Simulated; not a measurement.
**Band-structure calculation of LiNbO3**

- system: LiNbO3 (10 atoms in the cell)
- method: DFT r2SCAN, scalar-relativistic, plane waves, PAW, no spin polarisation

The structure derives from an entry of the Crystallography Open Database. Figures and captions count atoms from 1; the log counts them from 0 in places.

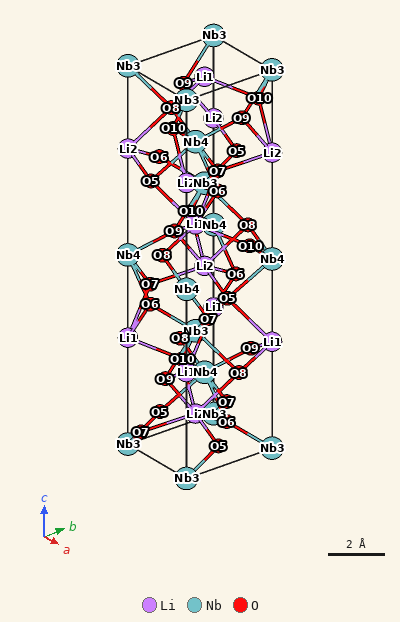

**Figure 1.** The structure (ball-and-stick view of the cell 3 times as large as that of the calculation, set on its symmetry axes, seen slightly off an axis; atoms are numbered from 1 in the order of the input). Near neighbours in the crystal (not all of them lie inside the picture): Li has 6 O at 2.08 to 2.27 Å; Nb has 6 O at 1.88 to 2.16 Å; O has 2 Li at 2.08 to 2.27 Å and 2 Nb at 1.88 to 2.16 Å.

Summary:

```csv
quantity,value
outcome,converged
space group (tolerance 0.01 Å),R3c (161)
electrons treated,68
free energy,−12961.3578 eV
Fermi energy,8.533 eV
gap on the k-point mesh,3.98 eV
gap on the band path,3.94 eV
pressure,−4.20 GPa
largest force (length of the vector),0.128 eV/Å
hardware,"2 threads of Intel Xeon (Granite Rapids), 192 GiB of memory available, shared host"
wall time,64 s (CPU time 2.1 min)
peak memory,1 GiB
```

Input file:
```yaml
crystal:
  lattice:
    - [2.5947505979, 1.4980799562, 4.6714899528]
    - [-2.5947505979, 1.4980799562, 4.6714899528]
    - [0.0, -2.9961599123, 4.6714899528]
  atoms:
    - { symbol: Li, position: [0.2816011198, 0.2816011198, 0.2816011198] }
    - { symbol: Li, position: [0.7816011198, 0.7816011198, 0.7816011198] }
    - { symbol: Nb, position: [0.0004547361, 0.0004547361, 0.0004547361] }
    - { symbol: Nb, position: [0.5004547361, 0.5004547361, 0.5004547361] }
    - { symbol: O, position: [0.1104440279, 0.3581697208, 0.7211453954] }
    - { symbol: O, position: [0.7211453954, 0.1104440279, 0.3581697208] }
    - { symbol: O, position: [0.3581697208, 0.7211453954, 0.1104440279] }
    - { symbol: O, position: [0.2211453954, 0.8581697208, 0.6104440279] }
    - { symbol: O, position: [0.8581697208, 0.6104440279, 0.2211453954] }
    - { symbol: O, position: [0.6104440279, 0.2211453954, 0.8581697208] }
basis:
  ecutwfc: 500
kpoints:
  mp_grid: { grid: [6, 6, 6] }
  band_path:
    path:
      - [[0.0, 0.0, 0.0], [-0.5, -0.5, -0.5], [-0.5, -0.23522621, -0.76477379]]
      - [[-0.23522621, 0.23522621, -0.5], [0.0, 0.0, -0.5], [0.0, 0.0, 0.0], [0.0, 0.3676131, -0.3676131]]
      - [[-0.3676131, 0.0, -0.6323869], [-0.5, 0.0, -0.5], [0.0, 0.0, 0.0]]
    npoints: 14
hamiltonian:
  xc: r2scan
scf:
  occupations: { method: gaussian, width: 0.02 }
  n_extra_bands: 25
output:
  forces: true
  stress: true
  eigenvalues: true
  populations: true
  dos: { projected: true, de: 0.02, nscf_kmesh: { grid: [9, 9, 9] } }
  bader: true
  write_density: true
  write_potential: true
  elf: true
  volumetric_format: npy
```

Launched with:
```bash
dft run input.yaml --threads 2 --pin off --max-ram 5120MiB --backend cpu --events-out ev --progress --plain --runs-dir out
```

What the program printed:
```
scf.n_extra_bands = 25 over 34 filled bands (N_el = 68.0): the run solves 59 bands
Engine: dft, x86_64-unknown-linux-gnu
Pseudopotentials: kind: paw
Pseudopotential: Li, paw, valence charge 3, recommended cutoff 500 eV (meta_gga), Li.paw
Pseudopotential: Nb, paw, valence charge 13, recommended cutoff 500 eV (meta_gga), Nb.paw
Pseudopotential: O, paw, valence charge 6, recommended cutoff 500 eV (meta_gga), O.paw
Functional definition: r2SCAN
  parameter k0 = 0.174
  parameter k1 = 0.065
  parameter a1 = 4.9479
  exchange = r2scan_x(k0 = k0, k1 = k1, a1 = a1)
  correlation = r2scan_c
Crystal: 10 atoms, lattice volume = 108.953 Å³
Basis set: ecut = 500 eV, 2783 PW (Γ), exchange–correlation on 180×180×180 points (64 copies of the dense FFT grid, shifted against one another)
Bands: 59, of which v1, the nominal top of the filled ones, is band 34 counted from 1 (33 counted from 0)
Symmetry: 6 space group operations
Space group: R3c (ITA 161), of the structure as read, at distance tolerance 4.8e-5 Å
k-points: 32 of 216 (time reversal used)
Non-local potential: Li, projectors of the file, l = 0: 3, l = 1: 2, l = 2: 1
Non-local potential: Nb, projectors of the file, l = 0: 3, l = 1: 2, l = 2: 2, l = 3: 1
Non-local potential: O, projectors of the file, l = 0: 2, l = 1: 2, l = 2: 1
PAW form: soft (Blöchl's): semilocal exchange-correlation on the pseudo side does not see the compensation charge
PAW frozen core: Nb, regenerated for the run's functional (the file was generated under x = pbe(κ = 0.804, μ = 0.2195149727645171), c = pbe(β = 0.06672455060314922))
PAW frozen core: O, regenerated for the run's functional (the file was generated under x = pbe(κ = 0.804, μ = 0.2195149727645171), c = pbe(β = 0.06672455060314922))
PAW one-centre angular grid: Li, 302 points (default); XC on 327 of its mesh's 2665 points in the sphere
PAW one-centre angular grid: Nb, 590 points (default); XC on 160 Gauss nodes
PAW one-centre angular grid: O, 302 points (default); XC on 160 Gauss nodes
Initial density: superposition of atomic densities (neutral atoms: chi_scale 0, normalization atom), corrected by the library's trained network
Initial wavefunctions: pseudopotential atomic-orbital guess
Functional: x = r2scan, c = r2scan; τ floored in thin density (d = 2e-4 eV/Å³)
SCF iter   1: F=—  HF=-12961.325051 eV  |F-HF|=—  |Δ(HF+E_count)|=         —  Δρ=1.67e-2  dr2=4.33e-1  dr2_τ=5.66e-1  ethr=1.77e-3  ⟨swp⟩=6.0  Hψ=8148  notcnv=0  defer=130
preconditioner: auto → Resta (q_TF=auto, 2.522 Å⁻¹)  ε∞=3.0  [insulator: Δε(μ)=4.345 eV  Ē_g=17.622 eV  σ=0.020 eV  W_gap=1.00  n_scr=26 (ndim 8)  ℏωp=24.6 eV  f_vac=0.020  D(μ)=0.00/eV (n_scr^D=0)  ε∞_Penn≈3.0]
SCF iter   2: F=—  HF=-12961.363572 eV  |F-HF|=—  |Δ(HF+E_count)|=   3.85e-2  Δρ=9.07e-3  dr2=3.88e-2  dr2_τ=3.30e-2  ethr=6.37e-4  ⟨swp⟩=2.6  Hψ=3070  notcnv=0  defer=605
SCF iter   3: F=—  HF=-12961.357863 eV  |F-HF|=—  |Δ(HF+E_count)|=   5.71e-3  Δρ=3.18e-3  dr2=5.17e-3  dr2_τ=6.01e-4  ethr=5.70e-5  ⟨swp⟩=2.0  Hψ=2243  notcnv=0  defer=605
SCF iter   4: F=—  HF=-12961.357514 eV  |F-HF|=—  |Δ(HF+E_count)|=   3.49e-4  Δρ=7.40e-4  dr2=2.03e-4  dr2_τ=4.61e-5  ethr=7.60e-6  ⟨swp⟩=2.0  Hψ=2054  notcnv=0  defer=605
SCF iter   5: F=—  HF=-12961.357597 eV  |F-HF|=—  |Δ(HF+E_count)|=   8.29e-5  Δρ=1.01e-4  dr2=1.04e-5  dr2_τ=2.09e-6  ethr=2.98e-7  ⟨swp⟩=2.2  Hψ=2378  notcnv=0  defer=605
SCF iter   6: F=—  HF=-12961.357784 eV  |F-HF|=—  |Δ(HF+E_count)|=   1.86e-4  Δρ=1.46e-5  dr2=1.79e-7  dr2_τ=3.16e-8  ethr=1.53e-8  ⟨swp⟩=3.0  Hψ=2355  notcnv=0  defer=605
SCF iter   7: F=-12961.357784 eV  HF=-12961.357784 eV  |F-HF|=5.46e-9  |Δ(HF+E_count)|=   1.23e-7  Δρ=3.73e-6  dr2=1.54e-8  dr2_τ=2.86e-9  ethr=1.47e-10  ⟨swp⟩=14.6  Hψ=13153  notcnv=0
SCF 1 converged in 7 iterations: F = -12961.357784 eV  dr2 = 1.54e-8
  greatest PAW one-centre occupation: 1.001 electrons in one spin orbital (limit 2), on the Nb atom at site 3 (counted from 0), in its partial waves of l = 0
```

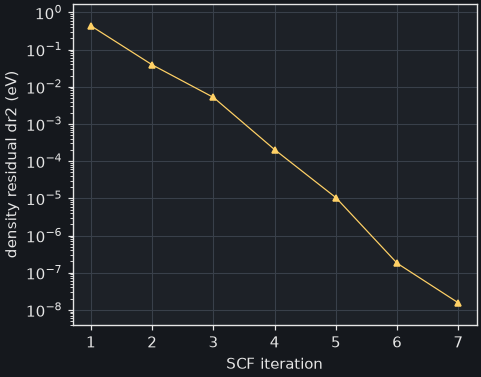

**Figure 2.** Convergence of the self-consistent field: density residual dr2 against the SCF iteration. The residual falls at every step.

```
NSCF: frozen V_eff on 101 k-points
NSCF: frozen V_eff on 85 k-points
SCF converged after 7 iterations
Free energy (F): -12961.357784 eV
Harris-Foulkes:  -12961.357784 eV  (|F-HF|=5.46e-9)
Internal energy: -12961.357784 eV  (E = F + TS)
E sigma→0 (E₀):  -12961.357784 eV
Fermi energy:    8.533006 eV
--- Per-component energies (eV) ---
  E_band       = -606.513216
  E_kinetic    = 1886.187477
  E_local      = -4340.357210  (includes V_loc(G=0)·N_el)
  E_nonlocal   = 444.538304
  E_hartree    = 1467.448716
  E_xc         = -802.762967
  E_vxc        = -1140.318107  (∫ρ·V_xc dr)
  E_paw        = -7179.709229  (= ΣΔE_a)
  E_vpaw       = -464.195435  (= ΣTr[D̂ρ^β])
  E_aug_tail   = 0.005696  (compensation charges beyond the density's cutoff)
  E_vtau       = 72.727081  (kinetic-family band-sum trace: ∫τ·v_τ [+ j·A + Jᵃ·Aᵃ] dr)
  E_ewald      = -4436.132064
  E_core_change = -0.576507  (= ΣΔE_core)
  E_smearing   = -0.000000  (= −TS)
  E_closure    = -0.000000  (closes the sum)
  Σ components = -12961.357784   (vs F -12961.357784, Δ=0.00e0)
--- Forces (eV/Å), atoms counted from 1 ---
  atom   1  Li     0.00000000     0.00000000     0.01197239
  atom   2  Li    -0.00000000     0.00000000     0.01197239
  atom   3  Nb    -0.00000000     0.00000000     0.09149392
  atom   4  Nb     0.00000000     0.00000000     0.09149392
  atom   5  O      0.09599423    -0.07766167    -0.03449635
  atom   6  O      0.01925986     0.12196428    -0.03449635
  atom   7  O     -0.11525410    -0.04430261    -0.03449635
  atom   8  O      0.11525410    -0.04430261    -0.03449635
  atom   9  O     -0.09599423    -0.07766167    -0.03449635
  atom  10  O     -0.01925986     0.12196428    -0.03449635
  max |Σ_I F_I| component: 4.55e-5 eV/Å
--- Stress (GPa, compression-positive) ---
       -4.259993       0.000000      -0.000000
        0.000000      -4.259993       0.000000
        0.000000       0.000000      -4.079838
  P = ⅓ Tr σ = -4.1999 GPa (-41.999 kbar)
--- Band table (eV; the first three rows and the last of 32) ---
  k-point 0: bands = ["-49.3731", "-49.3587", "-37.2492", "-37.2469", "-24.9296", "-24.9296", "-24.8450", "-24.7703", "-24.7703", "-24.6590", "-11.2996", "-10.6697", "-10.6697", "-9.8249", "-9.6203", "-9.6203", "2.1327", "2.1327", "2.3945", "2.4676", "2.4676", "3.3396", "4.4634", "4.5313", "4.5313", "5.3335", "5.6171", "5.6171", "5.8245", "5.8245", "5.8456", "6.0427", "6.5395", "6.5395", "10.5373", "10.5373", "10.9948", "12.0467", "12.0467", "12.1729", "14.3898", "14.4730", "14.4730", "16.8647", "16.8647", "17.6695", "20.0652", "20.4732", "20.4732", "20.6329", "21.1598", "21.1598", "22.1889", "22.2006", "22.2006", "24.0363", "24.0363", "24.7494", "25.3750"]
  k-point 1: bands = ["-49.3721", "-49.3597", "-37.2491", "-37.2470", "-24.9208", "-24.9195", "-24.8322", "-24.7826", "-24.7815", "-24.6714", "-11.1956", "-10.6122", "-10.6106", "-9.8933", "-9.7209", "-9.7012", "2.0789", "2.1735", "2.5561", "2.6765", "2.7259", "3.4061", "4.1231", "4.2654", "4.3263", "5.2922", "5.3892", "5.6848", "5.7194", "6.0127", "6.0242", "6.1032", "6.4152", "6.4596", "10.5700", "10.5899", "10.9860", "11.9270", "12.1814", "12.1968", "14.4556", "14.5569", "14.7548", "16.7587", "16.8028", "17.9295", "19.5124", "19.9200", "20.6294", "20.8022", "20.8216", "21.1027", "22.2044", "22.5697", "22.8808", "23.9469", "24.2768", "25.1511", "25.4060"]
  k-point 2: bands = ["-49.3694", "-49.3623", "-37.2487", "-37.2475", "-24.8950", "-24.8914", "-24.8150", "-24.8119", "-24.7977", "-24.7051", "-10.9106", "-10.4577", "-10.4480", "-10.1066", "-9.9600", "-9.9098", "2.2122", "2.3873", "2.8080", "3.1482", "3.2340", "3.4434", "3.4744", "3.8685", "4.1164", "4.7333", "5.1011", "5.4361", "5.9633", "6.0403", "6.0675", "6.1949", "6.3225", "6.4542", "10.5837", "10.8194", "11.3071", "11.5739", "12.0984", "12.1257", "14.6703", "15.0279", "15.4422", "16.5311", "16.6034", "18.1426", "18.8925", "19.2625", "19.9902", "20.5715", "21.2518", "21.2699", "22.4907", "23.2626", "23.7610", "23.9757", "24.5400", "24.6763", "25.5910"]
  k-point 31: bands = ["-49.3659", "-49.3659", "-37.2481", "-37.2481", "-24.8514", "-24.8514", "-24.8514", "-24.8514", "-24.7550", "-24.7550", "-10.5970", "-10.5970", "-10.1688", "-10.1688", "-10.1688", "-10.1688", "3.0901", "3.0901", "3.0901", "3.0901", "3.3502", "3.3502", "3.9051", "3.9051", "3.9051", "3.9051", "4.2976", "4.2976", "5.9311", "5.9311", "6.2295", "6.2295", "6.2295", "6.2295", "11.5296", "11.5296", "11.7241", "11.7241", "11.7241", "11.7241", "15.4834", "15.4834", "15.4834", "15.4834", "16.3160", "16.3160", "20.6284", "20.6284", "20.6284", "20.6284", "20.8319", "20.8319", "23.4707", "23.4707", "23.8413", "23.8413", "23.8413", "23.8413", "25.4578"]
--- Löwdin populations: 10 sites ---
  site symbol       q [e]
     0     Li      2.2561
     1     Li      2.2561
     2     Nb     11.3678
     3     Nb     11.3678
     4      O      6.7290
     5      O      6.7290
     6      O      6.7290
     7      O      6.7290
     8      O      6.7290
     9      O      6.7290
  spilling = 0.005566 (of n_electrons = 68.000000)
--- Bader charges: 10 sites ---
  site symbol  charge [e]  shift [e]
     0     Li      0.9104     0.0006
     1     Li      0.9104     0.0006
     2     Nb      2.8646     0.0052
     3     Nb      2.8646     0.0052
     4      O     -1.2583     0.0019
     5      O     -1.2583     0.0019
     6      O     -1.2583     0.0019
     7      O     -1.2583     0.0019
     8      O     -1.2583     0.0019
     9      O     -1.2583     0.0019
  estimated error of the sums over rays = 2.6e-4 e
```

File populations.tsv:
```
# site	symbol	l	j	q
# orbitals = lowdin
# n_electrons = 68.000000
# spilling = 0.005566
0	Li	0_1S	-	1.968079
0	Li	0_2S	-	0.288054
1	Li	0_1S	-	1.968079
1	Li	0_2S	-	0.288054
2	Nb	0_4S	-	1.919051
2	Nb	0_5S	-	0.415890
2	Nb	1_4P	-	5.970846
2	Nb	2_4D	-	3.061973
3	Nb	0_4S	-	1.919051
3	Nb	0_5S	-	0.415890
3	Nb	1_4P	-	5.970846
3	Nb	2_4D	-	3.061973
4	O	0_2S	-	1.749561
4	O	1_2P	-	4.979396
5	O	0_2S	-	1.749561
5	O	1_2P	-	4.979396
6	O	0_2S	-	1.749561
6	O	1_2P	-	4.979396
7	O	0_2S	-	1.749561
7	O	1_2P	-	4.979396
8	O	0_2S	-	1.749561
8	O	1_2P	-	4.979396
9	O	0_2S	-	1.749561
9	O	1_2P	-	4.979396
```

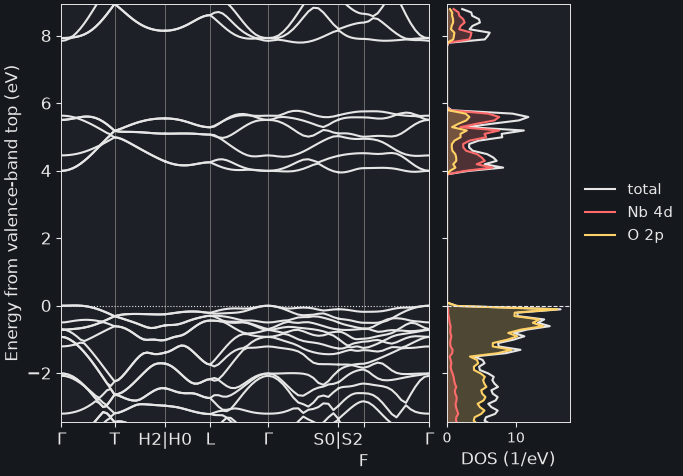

**Figure 3.** Band structure along Γ–T–H2|H0–L–Γ–S0|S2–F–Γ and density of states (projected on Löwdin-orthogonalised atomic shells), with energies from the valence-band top. There is a gap of 3.94 eV on this path.

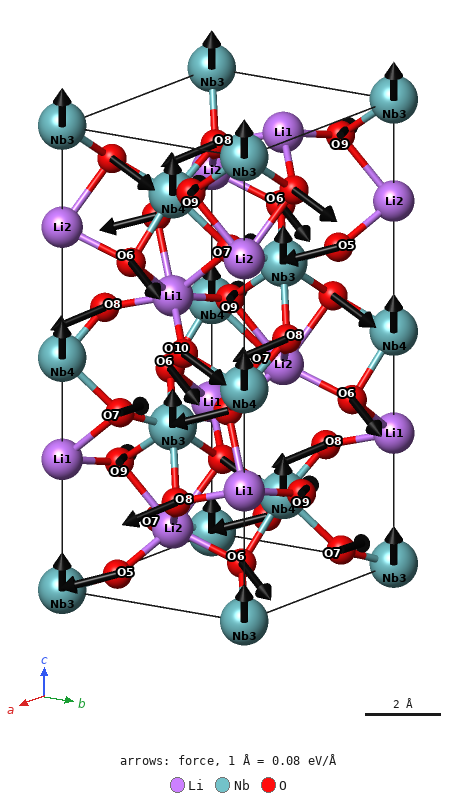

**Figure 4.** Forces on the atoms as black arrows (ball-and-stick view of the cell 3 times as large as that of the calculation, set on its symmetry axes, seen at an oblique angle; atoms are numbered from 1 in the order of the input). The largest act on all 6 O atoms (0.13 eV/Å); Nb3, Nb4 (0.09 eV/Å). The geometry is not a stationary point of this energy.

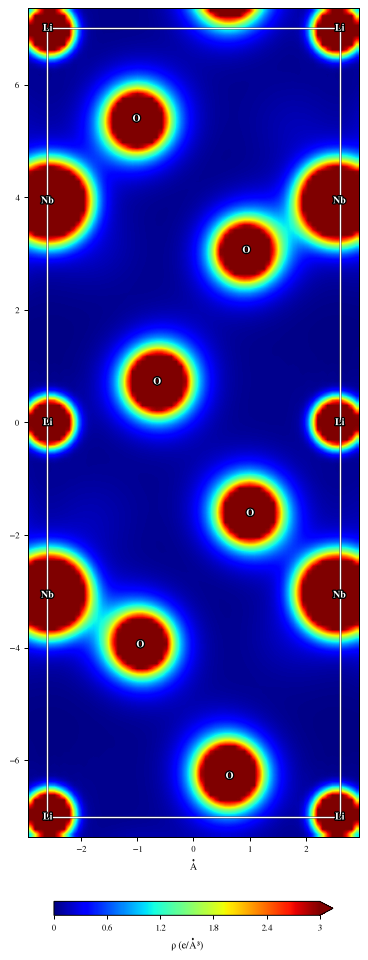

**Figure 5.** Valence electron density on the (100) plane of the conventional cell. Atoms in the plane: Li, Nb and O. Nb–O (1.88 Å): ρ at the midpoint is about 1.2 e/Å³. Li–O (2.08 Å): the density is about 0.27 e/Å³ at the midpoint. Nb–O (2.16 Å): ρ is about 0.57 e/Å³ halfway. Li–O (2.27 Å): the density is about 0.18 e/Å³ at the midpoint. Away from the nuclei the density in this plane falls to 0.02 e/Å³ at its lowest. The fields are those of the smooth PAW valence density.
